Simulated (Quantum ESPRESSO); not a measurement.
## A series of single points on MgS

System: MgS (Fm-3m, 2 atoms in the cell).
Method: Kohn-Sham DFT of a periodic cell, r2SCAN, SG15 PBE 1.2, no spin polarisation (Quantum ESPRESSO 7.5).

The 7 runs differ only in the geometry, by an even scaling of the cell at fixed fractional positions. The structure derives from an entry of the Crystallography Open Database.

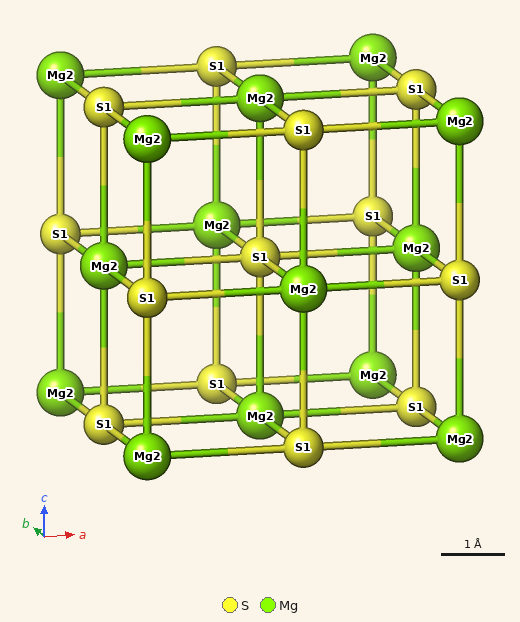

Figure 1. The structure of run 4 (ball-and-stick view of the cell 4 times as large as that of the calculation, set on its symmetry axes, seen slightly off an axis; atoms are numbered from 1 in the order of the input). An atom can appear more than once, as a periodic image.

**Input of run 4**
```
&CONTROL
  calculation = 'scf'
  prefix = 'pwscf'
  outdir = './tmp'
  pseudo_dir = './pseudo'
  tprnfor = .true.
  tstress = .true.
  disk_io = 'nowf'
/
&SYSTEM
  ibrav = 0
  nat = 2
  ntyp = 2
  ecutwfc = 70
  nbnd = 14
  input_dft = 'r2scan'
  occupations = 'smearing'
  smearing = 'fd'
  degauss = 0.00367493
  nosym = .true.
  nr1 = 40
  nr2 = 40
  nr3 = 40
/
&ELECTRONS
  conv_thr = 1d-08
  electron_maxstep = 120
  mixing_beta = 0.5
/
ATOMIC_SPECIES
S     32.0600 S_ONCV_PBE-1.2.upf
Mg    24.3050 Mg_ONCV_PBE-1.2.upf
CELL_PARAMETERS angstrom
   0.0000000000    2.6016500000    2.6016500000
   2.6016500000    0.0000000000    2.6016500000
   2.6016500000    2.6016500000    0.0000000000
ATOMIC_POSITIONS crystal
S      0.5000000000    0.5000000000    0.5000000000
Mg     0.0000000000    0.0000000000    0.0000000000
K_POINTS automatic
7 7 7 0 0 0
```

Command:
```bash
OMP_NUM_THREADS=1 mpirun -n 2 pw.x -nk 2 -in pw.in > pw.out
```

Lattice vectors (Å) and fractional positions of run 4:
```
   0.000000    2.601650    2.601650
   2.601650    0.000000    2.601650
   2.601650    2.601650    0.000000
S   0.500000  0.500000  0.500000
Mg  0.000000  0.000000  0.000000
```

Run 6 differs from it as follows:
```diff
-   0.0000000000    2.6016500000    2.6016500000
-   2.6016500000    0.0000000000    2.6016500000
-   2.6016500000    2.6016500000    0.0000000000
+   0.0000000000    2.6358861629    2.6358861629
+   2.6358861629    0.0000000000    2.6358861629
+   2.6358861629    2.6358861629    0.0000000000
```

**Results, with one run withheld**

```tsv
run	volume per atom (Å³)	free energy per atom, from the lowest run given (meV)	pressure (GPa)	gap on the mesh (eV)
1	16.553	21.87	5.98	3.88
2	16.905	10.37	3.91	3.84
3	17.257	3.22	2.03	3.79
4	17.609	0.00	0.32	3.74
5	17.962	0.38	−1.22	3.69
6	18.314	?	?	?
7	18.666	10.53	−3.88	3.60
```

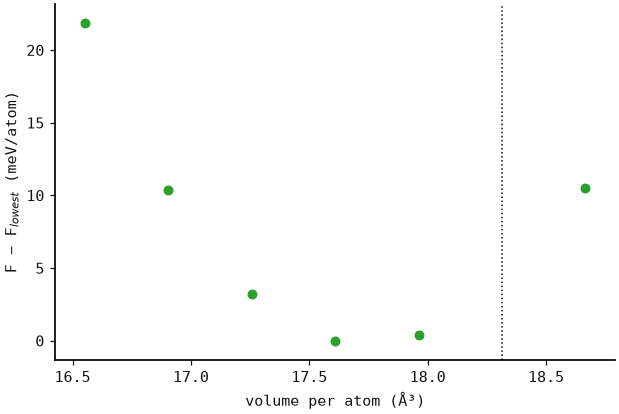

Figure 2. Free energy per atom of the runs given; the dotted line marks run 6.

What should run 6 give?

A cubic polynomial in V^(−2/3) (the Birch–Murnaghan form), fitted to the 6 runs given, misses them by at most 0.01 meV per atom. With x = V^(−2/3) − 0.14853 Å⁻², it reads F = 0.83316 + 1407.7 x + 4.5421e+05 x² − 96706 x³ (meV per atom). At run 6 it gives 3.98 meV per atom, and the run itself gives 3.97. The slope of the fit gives a pressure −dF/dV of −2.33 GPa there, and the run prints −2.61 GPa. The two needn't agree exactly: the fit is approximate, and the printed stress carries an error of its own. The fit has its minimum at 17.746 Å³ per atom, where V d²F/dV² gives 78.8 GPa: the bulk modulus at this level, since symmetry fixes the shape and the positions. The gap on the mesh goes, without turning, from 3.88 eV in run 1 to 3.60 eV in run 7; run 6 has 3.65 eV. These are gaps of this functional on this mesh, which can miss the band edges; they aren't the measured gap.

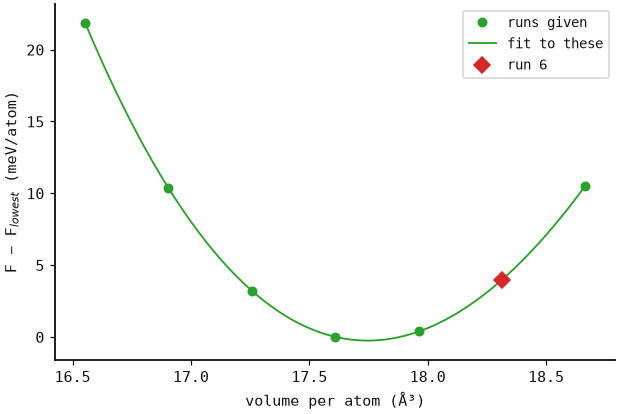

Figure 3. The fit and the withheld run.

**Some lines of the output (run 6)**
```
[...]
     number of k points=   172  Fermi-Dirac smearing, width (Ry)=  0.0037
     total energy              =    -129.38142221 Ry
     total energy              =    -129.45639658 Ry
     total energy              =    -129.46059961 Ry
     total energy              =    -129.46082869 Ry
     total energy              =    -129.46086572 Ry
     total energy              =    -129.46087279 Ry
     total energy              =    -129.46087340 Ry
     total energy              =    -129.46087344 Ry
     the Fermi energy is     7.3839 ev
!    total energy              =    -129.46087344 Ry
     The total energy is F=E-TS. E is the sum of the following terms:
     Computing stress (Cartesian axis) and pressure
          total   stress  (Ry/bohr**3)                   (kbar)     P=      -26.13
```

Notes: Further notes kept with the run: potentials made for another functional. Notes on the run: SCF correction compared to forces is large. Points of doubt noted for this run: potentials made for another functional.

Time and hardware: 7 timed runs behind this (r2SCAN single point; inputs of 2 atoms) took 2.5 to 2.6 min of wall time each (median 2.6 min), on 2 MPI ranks of Arm Neoverse V1. The hosts were shared, so the times are rough.
